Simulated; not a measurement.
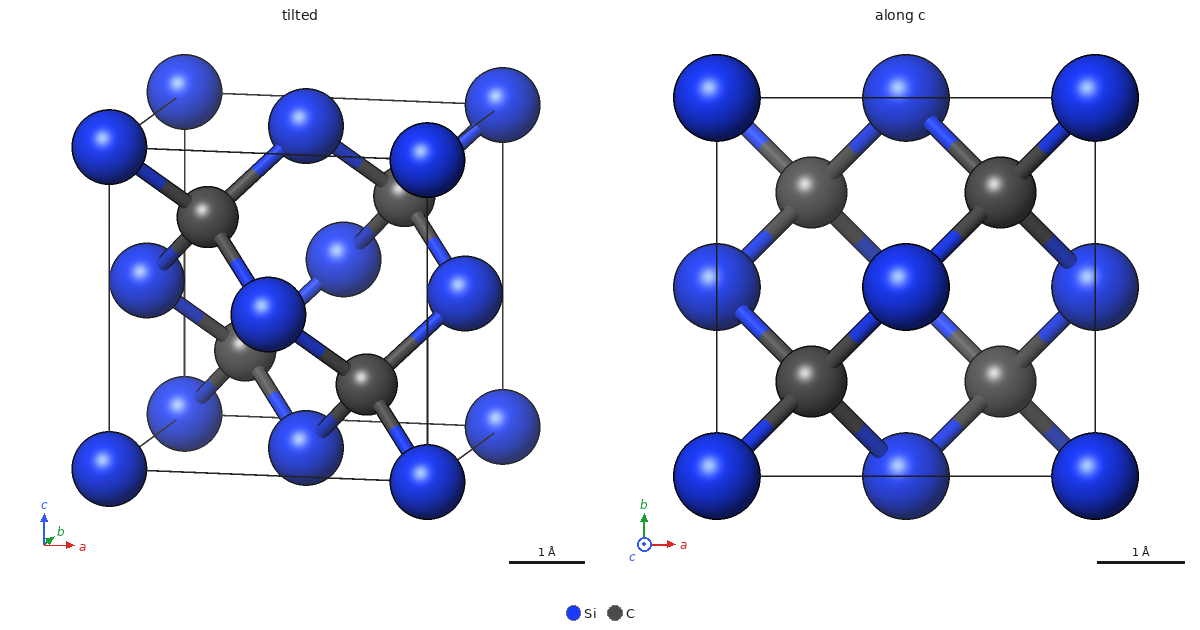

The crystal in a ball-and-stick representation, seen slightly off an axis and along the c axis. The wireframe shows the conventional unit cell.

SiC, zinc blende (sphalerite type), space group F-43m (No. 216), a = 4.380 Å, b = 4.380 Å, c = 4.380 Å, α = 90.00°, β = 90.00°, γ = 90.00°. The structure was taken from a structure as deposited in the Crystallography Open Database. Earlier steps of the study may have refined or changed the cell and positions. It was run through an electronic-structure code as a DFT input.

This one geometry was computed with an electronic-structure code (DFT, plane waves, PAW) at three levels of theory: PBE, r2SCAN and LDA.

Which level gives the highest pressure at this volume, and what does that say about its equilibrium volume?

Highest: PBE (0.0 GPa), which points to the largest equilibrium volume. Lowest, with the smallest volume: LDA (-7.5 GPa). Levels within 0.5 GPa of each other can't be told apart.

How does the band gap change with the level of theory?

LDA: a gap of 1.33 eV, indirect; PBE: a gap of 1.37 eV, indirect; r2SCAN: a gap of 1.72 eV, indirect.

Collect the results in a table.

| level | cutoff (eV) | k-mesh of the run's cell | gap (eV) | pressure (GPa) |
| --- | --- | --- | --- | --- |
| PBE | 420 | 10×10×10 | 1.37 | 0.0 |
| r2SCAN | 500 | 10×10×10 | 1.72 | -3.5 |
| LDA | 420 | 10×10×10 | 1.33 | -7.5 |

Gaps are taken on the k-mesh or band path of each run.

Wall times with 2 atoms in the input: LDA single point, 16 s on one thread of Arm Neoverse V2; PBE single point, 17 s on one thread of Intel Xeon 6975P-C (Granite Rapids); r2SCAN single point, 21 s on one thread of Arm Neoverse V2. The times give a sense of scale, and aren't a controlled comparison. The hosts were shared with other jobs. The program was a development build.
